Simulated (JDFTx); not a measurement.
**CoO: geometry relaxation (part 2 of 2)**

Continued. System: CoO (Fm-3m, 2 atoms in the cell). Method: Kohn-Sham DFT of a periodic cell, PBE with D3(BJ), PseudoDojo-SR-PBE-0.5-standard, spin-polarised (JDFTx 1.7.0 (patched build)); cutoff 1306.15 eV, 9×9×9 k-mesh, fermi-dirac of 0.05 eV, collinear spins. The structure derives from an entry of the Crystallography Open Database.

Geometry of the input (Å; fractional positions):
```
0.0000  2.1315  2.1315
2.1315  0.0000  2.1315
2.1315  2.1315  0.0000
Co 0.0000  0.0000  0.0000
O  0.5000  0.5000  0.5000
```

### The program's output, continued
```
-------- Electronic minimization -----------
Will mix electronic density at each iteration.
	FillingsUpdate:  mu: +0.521567302  nElectrons: 23.000000  magneticMoment: [ Abs: 2.98329  Tot: +2.96185 ]
	FillingsUpdate:  mu: +0.528685299  nElectrons: 23.000000  magneticMoment: [ Abs: 3.00954  Tot: +2.98782 ]
SCF: Cycle:  0   F: -158.487487335009916   dF: +5.626e-05   |Residual|: 7.286e-03   |deigs|: 8.281e-05
	FillingsUpdate:  mu: +0.527289282  nElectrons: 23.000000  magneticMoment: [ Abs: 3.01170  Tot: +2.98982 ]
SCF: Cycle:  1   F: -158.487511759618314   dF: -2.442e-05   |Residual|: 8.043e-03   |deigs|: 1.426e-03
	FillingsUpdate:  mu: +0.527896365  nElectrons: 23.000000  magneticMoment: [ Abs: 3.00500  Tot: +2.98309 ]
SCF: Cycle:  2   F: -158.487559276141695   dF: -4.752e-05   |Residual|: 1.345e-03   |deigs|: 6.685e-04
	FillingsUpdate:  mu: +0.528065524  nElectrons: 23.000000  magneticMoment: [ Abs: 3.00383  Tot: +2.98242 ]
SCF: Cycle:  3   F: -158.487561292776860   dF: -2.017e-06   |Residual|: 1.754e-04   |deigs|: 1.702e-04
	FillingsUpdate:  mu: +0.528059088  nElectrons: 23.000000  magneticMoment: [ Abs: 3.00387  Tot: +2.98244 ]
SCF: Cycle:  4   F: -158.487561341130714   dF: -4.835e-08   |Residual|: 1.250e-04   |deigs|: 2.037e-05
	FillingsUpdate:  mu: +0.528052577  nElectrons: 23.000000  magneticMoment: [ Abs: 3.00384  Tot: +2.98241 ]
SCF: Cycle:  5   F: -158.487561354910355   dF: -1.378e-08   |Residual|: 1.223e-04   |deigs|: 1.975e-05
	FillingsUpdate:  mu: +0.528042578  nElectrons: 23.000000  magneticMoment: [ Abs: 3.00379  Tot: +2.98236 ]
SCF: Cycle:  6   F: -158.487561362069044   dF: -7.159e-09   |Residual|: 6.934e-05   |deigs|: 1.811e-05
	FillingsUpdate:  mu: +0.528029091  nElectrons: 23.000000  magneticMoment: [ Abs: 3.00372  Tot: +2.98228 ]
SCF: Cycle:  7   F: -158.487561362364573   dF: -2.955e-10   |Residual|: 6.184e-05   |deigs|: 2.196e-05
	FillingsUpdate:  mu: +0.528037853  nElectrons: 23.000000  magneticMoment: [ Abs: 3.00377  Tot: +2.98233 ]
SCF: Cycle:  8   F: -158.487561364127828   dF: -1.763e-09   |Residual|: 8.666e-06   |deigs|: 1.238e-04
	FillingsUpdate:  mu: +0.528038117  nElectrons: 23.000000  magneticMoment: [ Abs: 3.00378  Tot: +2.98234 ]
SCF: Cycle:  9   F: -158.487561364158950   dF: -3.112e-11   |Residual|: 6.573e-06   |deigs|: 1.173e-04
	FillingsUpdate:  mu: +0.528037789  nElectrons: 23.000000  magneticMoment: [ Abs: 3.00378  Tot: +2.98234 ]
SCF: Cycle: 10   F: -158.487561364174866   dF: -1.592e-11   |Residual|: 4.957e-06   |deigs|: 2.638e-05
SCF: Converged (|Delta E|<1.000000e-09 for 2 iters).

Setting wave functions to eigenvectors of Hamiltonian

Computing DFT-D3 correction:
# coordination-number Co 5.336
# coordination-number O 3.596
# diagonal-C6 Co 137.23
# diagonal-C6 O 10.37
EvdW_6 =   -0.011214
EvdW_8 =   -0.006976
LatticeMinimize: 	Wolfe criterion not satisfied: alpha: 1  (E-E0)/|gdotd0|: 4.42162  gdotd/gdotd0: -17.2935 (taking cubic step)

Computing DFT-D3 correction:
# coordination-number Co 5.247
# coordination-number O 3.549
# diagonal-C6 Co 147.53
# diagonal-C6 O 10.37
EvdW_6 =   -0.011692
EvdW_8 =   -0.007319

-------- Electronic minimization -----------
Will mix electronic density at each iteration.
	FillingsUpdate:  mu: +0.528037789  nElectrons: 23.000000  magneticMoment: [ Abs: 3.02160  Tot: +3.00003 ]
	FillingsUpdate:  mu: +0.523218004  nElectrons: 23.000000  magneticMoment: [ Abs: 3.00372  Tot: +2.98234 ]
SCF: Cycle:  0   F: -158.488337954408308   dF: +2.696e-05   |Residual|: 4.981e-03   |deigs|: 2.901e-05
	FillingsUpdate:  mu: +0.524161393  nElectrons: 23.000000  magneticMoment: [ Abs: 3.00150  Tot: +2.98021 ]
SCF: Cycle:  1   F: -158.488351894755738   dF: -1.394e-05   |Residual|: 5.434e-03   |deigs|: 9.715e-04
	FillingsUpdate:  mu: +0.523754958  nElectrons: 23.000000  magneticMoment: [ Abs: 3.00587  Tot: +2.98463 ]
SCF: Cycle:  2   F: -158.488371844842192   dF: -1.995e-05   |Residual|: 1.139e-03   |deigs|: 4.434e-04
	FillingsUpdate:  mu: +0.523626914  nElectrons: 23.000000  magneticMoment: [ Abs: 3.00768  Tot: +2.98614 ]
SCF: Cycle:  3   F: -158.488373047069217   dF: -1.202e-06   |Residual|: 1.671e-04   |deigs|: 1.387e-04
	FillingsUpdate:  mu: +0.523634818  nElectrons: 23.000000  magneticMoment: [ Abs: 3.00780  Tot: +2.98624 ]
SCF: Cycle:  4   F: -158.488373066238296   dF: -1.917e-08   |Residual|: 1.036e-04   |deigs|: 1.593e-05
	FillingsUpdate:  mu: +0.523642262  nElectrons: 23.000000  magneticMoment: [ Abs: 3.00785  Tot: +2.98629 ]
SCF: Cycle:  5   F: -158.488373072794644   dF: -6.556e-09   |Residual|: 5.741e-05   |deigs|: 1.390e-05
	FillingsUpdate:  mu: +0.523650582  nElectrons: 23.000000  magneticMoment: [ Abs: 3.00786  Tot: +2.98628 ]
SCF: Cycle:  6   F: -158.488373074236279   dF: -1.442e-09   |Residual|: 1.694e-05   |deigs|: 1.203e-05
	FillingsUpdate:  mu: +0.523647457  nElectrons: 23.000000  magneticMoment: [ Abs: 3.00784  Tot: +2.98627 ]
SCF: Cycle:  7   F: -158.488373074636996   dF: -4.007e-10   |Residual|: 7.043e-06   |deigs|: 1.017e-05
	FillingsUpdate:  mu: +0.523647759  nElectrons: 23.000000  magneticMoment: [ Abs: 3.00784  Tot: +2.98627 ]
SCF: Cycle:  8   F: -158.488373074696284   dF: -5.929e-11   |Residual|: 4.246e-06   |deigs|: 6.668e-06
SCF: Converged (|Delta E|<1.000000e-09 for 2 iters).

Setting wave functions to eigenvectors of Hamiltonian

Computing DFT-D3 correction:
# coordination-number Co 5.247
# coordination-number O 3.549
# diagonal-C6 Co 147.53
# diagonal-C6 O 10.37
EvdW_6 =   -0.011692
EvdW_8 =   -0.007319
# Lattice vectors:
R =
[            0      4.01989      4.01989  ]
[      4.01989            0      4.01989  ]
[      4.01989      4.01989            0  ]
unit cell volume = 129.919

# Strain tensor in Cartesian coordinates:
[  -0.00200105            0            0  ]
[            0  -0.00200105            0  ]
[            0            0  -0.00200105  ]

# Stress tensor in Cartesian coordinates [Eh/a0^3]:
[ -3.00899e-05            0            0  ]
[            0 -3.00899e-05            0  ]
[            0            0 -3.00899e-05  ]

# Ionic positions in lattice coordinates:
ion Co  -0.000000000000000   0.000000000000000   0.000000000000000 1
ion O   0.500000000000000   0.500000000000000   0.500000000000000 1

# Forces in Cartesian coordinates:
force Co  -0.000000000000000  -0.000000000000000   0.000000000000000 1
force O   0.000000000000000   0.000000000000000  -0.000000000000000 1

# Energy components:
   Eewald =     -106.4945314504802099
       EH =       45.5457001482050785
     Eloc =     -133.9441434751895486
      Enl =      -21.7196698411812896
     EvdW =       -0.0190112802858358
      Exc =      -32.2378521815430332
 Exc_core =       11.0641213419407141
       KE =       79.3181776064266586
-------------------------------------
     Etot =     -158.4872091321074663
       TS =        0.0011639425888172
-------------------------------------
        F =     -158.4883730746962840

LatticeMinimize: Iter:   2  F: -158.488373074696284  |grad|_K:  1.334e-03  alpha:  3.209e-01  linmin:  1.000e+00

#--- Lowdin population analysis ---
# oxidation-state Co +1.125
# magnetic-moments Co +2.586
# oxidation-state O -1.003
# magnetic-moments O +0.407

Computing DFT-D3 correction:
# coordination-number Co 5.241
# coordination-number O 3.545
# diagonal-C6 Co 147.65
# diagonal-C6 O 10.37
EvdW_6 =   -0.011693
EvdW_8 =   -0.007321

-------- Electronic minimization -----------
Will mix electronic density at each iteration.
	FillingsUpdate:  mu: +0.523647759  nElectrons: 23.000000  magneticMoment: [ Abs: 3.00924  Tot: +2.98766 ]
	FillingsUpdate:  mu: +0.523269691  nElectrons: 23.000000  magneticMoment: [ Abs: 3.00784  Tot: +2.98627 ]
SCF: Cycle:  0   F: -158.488373076522123   dF: +1.503e-07   |Residual|: 3.754e-04   |deigs|: 6.728e-06
	FillingsUpdate:  mu: +0.523341896  nElectrons: 23.000000  magneticMoment: [ Abs: 3.00771  Tot: +2.98615 ]
SCF: Cycle:  1   F: -158.488373163313554   dF: -8.679e-08   |Residual|: 3.984e-04   |deigs|: 7.512e-05
	FillingsUpdate:  mu: +0.523311210  nElectrons: 23.000000  magneticMoment: [ Abs: 3.00802  Tot: +2.98646 ]
SCF: Cycle:  2   F: -158.488373271137533   dF: -1.078e-07   |Residual|: 7.576e-05   |deigs|: 3.875e-05
	FillingsUpdate:  mu: +0.523301663  nElectrons: 23.000000  magneticMoment: [ Abs: 3.00812  Tot: +2.98654 ]
SCF: Cycle:  3   F: -158.488373276671382   dF: -5.534e-09   |Residual|: 1.102e-05   |deigs|: 1.577e-05
	FillingsUpdate:  mu: +0.523302167  nElectrons: 23.000000  magneticMoment: [ Abs: 3.00812  Tot: +2.98654 ]
SCF: Cycle:  4   F: -158.488373276779583   dF: -1.082e-10   |Residual|: 7.693e-06   |deigs|: 7.831e-06
	FillingsUpdate:  mu: +0.523302522  nElectrons: 23.000000  magneticMoment: [ Abs: 3.00812  Tot: +2.98654 ]
SCF: Cycle:  5   F: -158.488373276817896   dF: -3.831e-11   |Residual|: 6.036e-06   |deigs|: 7.377e-06
SCF: Converged (|Delta E|<1.000000e-09 for 2 iters).

Setting wave functions to eigenvectors of Hamiltonian

Computing DFT-D3 correction:
# coordination-number Co 5.241
# coordination-number O 3.545
# diagonal-C6 Co 147.65
# diagonal-C6 O 10.37
EvdW_6 =   -0.011693
EvdW_8 =   -0.007321
# Lattice vectors:
R =
[            0      4.02052      4.02052  ]
[      4.02052            0      4.02052  ]
[      4.02052      4.02052            0  ]
unit cell volume = 129.98

# Strain tensor in Cartesian coordinates:
[  -0.00184582            0            0  ]
[            0  -0.00184582            0  ]
[            0            0  -0.00184582  ]

# Stress tensor in Cartesian coordinates [Eh/a0^3]:
[  2.16652e-05            0            0  ]
[            0  2.16652e-05            0  ]
[            0            0  2.16652e-05  ]

# Ionic positions in lattice coordinates:
ion Co  -0.000000000000000   0.000000000000000   0.000000000000000 1
ion O   0.500000000000000   0.500000000000000   0.500000000000000 1

# Forces in Cartesian coordinates:
force Co   0.000000000000000   0.000000000000000  -0.000000000000000 1
force O   0.000000000000000   0.000000000000000  -0.000000000000000 1

# Energy components:
   Eewald =     -106.4779702928147032
       EH =       45.5551805998882600
     Eloc =     -133.9697130245297956
      Enl =      -21.7195270444892365
     EvdW =       -0.0190134412672544
      Exc =      -32.2375685437565522
 Exc_core =       11.0641213558047973
       KE =       79.3172812695056564
-------------------------------------
     Etot =     -158.4872091216588501
       TS =        0.0011641551590485
-------------------------------------
        F =     -158.4883732768178959

LatticeMinimize: Iter:   3  F: -158.488373276817896  |grad|_K:  9.611e-04  alpha:  1.000e+00  linmin:  1.000e+00

#--- Lowdin population analysis ---
# oxidation-state Co +1.125
# magnetic-moments Co +2.586
# oxidation-state O -1.003
# magnetic-moments O +0.407

Computing DFT-D3 correction:
# coordination-number Co 5.244
# coordination-number O 3.547
# diagonal-C6 Co 147.60
# diagonal-C6 O 10.37
EvdW_6 =   -0.011693
EvdW_8 =   -0.007320

-------- Electronic minimization -----------
Will mix electronic density at each iteration.
	FillingsUpdate:  mu: +0.523302522  nElectrons: 23.000000  magneticMoment: [ Abs: 3.00747  Tot: +2.98590 ]
	FillingsUpdate:  mu: +0.523479777  nElectrons: 23.000000  magneticMoment: [ Abs: 3.00812  Tot: +2.98654 ]
SCF: Cycle:  0   F: -158.488373526304770   dF: +3.413e-08   |Residual|: 1.773e-04   |deigs|: 5.387e-06
	FillingsUpdate:  mu: +0.523444656  nElectrons: 23.000000  magneticMoment: [ Abs: 3.00820  Tot: +2.98661 ]
SCF: Cycle:  1   F: -158.488373548824228   dF: -2.252e-08   |Residual|: 1.850e-04   |deigs|: 3.928e-05
	FillingsUpdate:  mu: +0.523458604  nElectrons: 23.000000  magneticMoment: [ Abs: 3.00805  Tot: +2.98646 ]
SCF: Cycle:  2   F: -158.488373570296744   dF: -2.147e-08   |Residual|: 3.548e-05   |deigs|: 2.933e-05
	FillingsUpdate:  mu: +0.523463027  nElectrons: 23.000000  magneticMoment: [ Abs: 3.00800  Tot: +2.98642 ]
SCF: Cycle:  3   F: -158.488373571330669   dF: -1.034e-09   |Residual|: 5.608e-06   |deigs|: 1.319e-05
	FillingsUpdate:  mu: +0.523462783  nElectrons: 23.000000  magneticMoment: [ Abs: 3.00800  Tot: +2.98642 ]
SCF: Cycle:  4   F: -158.488373571349911   dF: -1.924e-11   |Residual|: 3.913e-06   |deigs|: 9.802e-06
	FillingsUpdate:  mu: +0.523462522  nElectrons: 23.000000  magneticMoment: [ Abs: 3.00799  Tot: +2.98642 ]
SCF: Cycle:  5   F: -158.488373571363127   dF: -1.322e-11   |Residual|: 2.383e-06   |deigs|: 8.886e-06
SCF: Converged (|Delta E|<1.000000e-09 for 2 iters).

Setting wave functions to eigenvectors of Hamiltonian

Computing DFT-D3 correction:
# coordination-number Co 5.244
# coordination-number O 3.547
# diagonal-C6 Co 147.60
# diagonal-C6 O 10.37
EvdW_6 =   -0.011693
EvdW_8 =   -0.007320
# Lattice vectors:
R =
[            0      4.02023      4.02023  ]
[      4.02023            0      4.02023  ]
[      4.02023      4.02023            0  ]
unit cell volume = 129.952

# Strain tensor in Cartesian coordinates:
[  -0.00191738            0            0  ]
[            0  -0.00191738            0  ]
[            0            0  -0.00191738  ]

# Stress tensor in Cartesian coordinates [Eh/a0^3]:
[ -8.84233e-07            0            0  ]
[            0 -8.84233e-07            0  ]
[            0            0 -8.84233e-07  ]

# Ionic positions in lattice coordinates:
ion Co  -0.000000000000000   0.000000000000000  -0.000000000000000 1
ion O   0.500000000000000   0.500000000000000   0.500000000000000 1

# Forces in Cartesian coordinates:
force Co   0.000000000000000  -0.000000000000000   0.000000000000000 1
force O   0.000000000000000   0.000000000000000  -0.000000000000000 1

# Energy components:
   Eewald =     -106.4856041016912229
       EH =       45.5507816343290699
     Eloc =     -133.9578866713485468
      Enl =      -21.7195890300734682
     EvdW =       -0.0190128109896352
      Exc =      -32.2376969741353463
 Exc_core =       11.0641213493112058
       KE =       79.3176770783304761
-------------------------------------
     Etot =     -158.4872095262674634
       TS =        0.0011640450956570
-------------------------------------
        F =     -158.4883735713631268

LatticeMinimize: Iter:   4  F: -158.488373571363127  |grad|_K:  3.922e-05  alpha:  1.000e+00  linmin:  1.000e+00
LatticeMinimize: Converged (|Delta F|<1.000000e-06 for 2 iters).

#--- Lowdin population analysis ---
# oxidation-state Co +1.125
# magnetic-moments Co +2.586
# oxidation-state O -1.003
# magnetic-moments O +0.407

Dumping 'run.eigStats' ...
	eMin: -3.033828 at state 0 ( [ +0.000000 +0.000000 +0.000000 ] spin 1 )
	HOMO: +0.523257 at state 64 ( [ +0.111111 +0.333333 -0.444444 ] spin -1 )
	mu  : +0.523463
	LUMO: +0.524289 at state 50 ( [ +0.000000 +0.222222 +0.444444 ] spin -1 )
	eMax: +1.558205 at state 59 ( [ +0.000000 +0.444444 -0.444444 ] spin -1 )
	HOMO-LUMO gap: +0.001031
	Optical gap  : +0.002455 at state 49 ( [ +0.000000 +0.222222 +0.333333 ] spin -1 )
Done!
```

### Trajectory as extended XYZ (Å, eV, eV/Å), 5 frames, from step=0 to step=4
```
2
Lattice="0.0000 2.1315 2.1315 2.1315 0.0000 2.1315 2.1315 2.1315 0.0000" Properties=species:S:1:pos:R:3:forces:R:3 step=0 energy=-4312.68537
Co    0.0000    0.0000    0.0000    0.0000   0.0000   0.0000
O     2.1315    2.1315    2.1315    0.0000   0.0000   0.0000
2
Lattice="0.0000 2.1292 2.1292 2.1292 0.0000 2.1292 2.1292 2.1292 0.0000" Properties=species:S:1:pos:R:3:forces:R:3 step=1 energy=-4312.68750
Co    0.0000    0.0000    0.0000    0.0000   0.0000   0.0000
O     2.1292    2.1292    2.1292    0.0000   0.0000   0.0000
2
Lattice="0.0000 2.1272 2.1272 2.1272 0.0000 2.1272 2.1272 2.1272 0.0000" Properties=species:S:1:pos:R:3:forces:R:3 step=2 energy=-4312.68834
Co    0.0000    0.0000    0.0000    0.0000   0.0000   0.0000
O     2.1272    2.1272    2.1272    0.0000   0.0000   0.0000
2
Lattice="0.0000 2.1276 2.1276 2.1276 0.0000 2.1276 2.1276 2.1276 0.0000" Properties=species:S:1:pos:R:3:forces:R:3 step=3 energy=-4312.68834
Co    0.0000    0.0000    0.0000    0.0000   0.0000   0.0000
O     2.1276    2.1276    2.1276    0.0000   0.0000   0.0000
2
Lattice="0.0000 2.1274 2.1274 2.1274 0.0000 2.1274 2.1274 2.1274 0.0000" Properties=species:S:1:pos:R:3:forces:R:3 step=4 energy=-4312.68835
Co    0.0000    0.0000    0.0000    0.0000   0.0000   0.0000
O     2.1274    2.1274    2.1274    0.0000   0.0000   0.0000
```

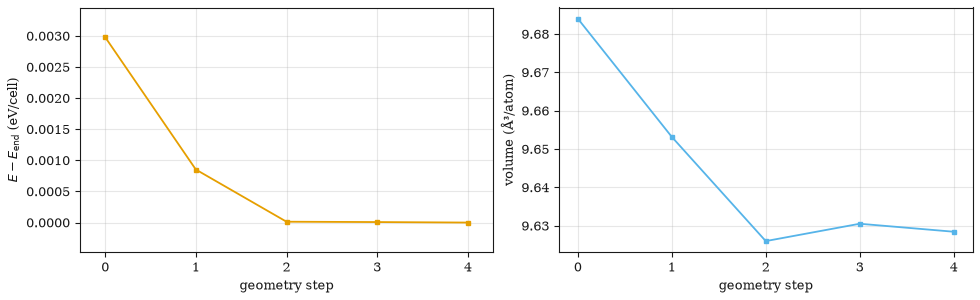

Figure 1. Progress of the relaxation, step by step (steps are counted from 0). No atom moves by more than 0.005 Å relative to the cell. The volume changes by −0.6 %, with a = b = c 4.263 → 4.255 Å (−0.2 %). Among the contacts that change: Co1–O2 2.131 → 2.127 Å. The space group stays Fm-3m (No. 225). The energy falls by 3.0 meV per cell of the calculation in 4 geometry steps. All forces vanish by symmetry, so only the cell relaxes. (Atoms are counted from 1 in the order of the input.)

The command was `jdftx -c 1 -i CoO.in -o CoO.out`.
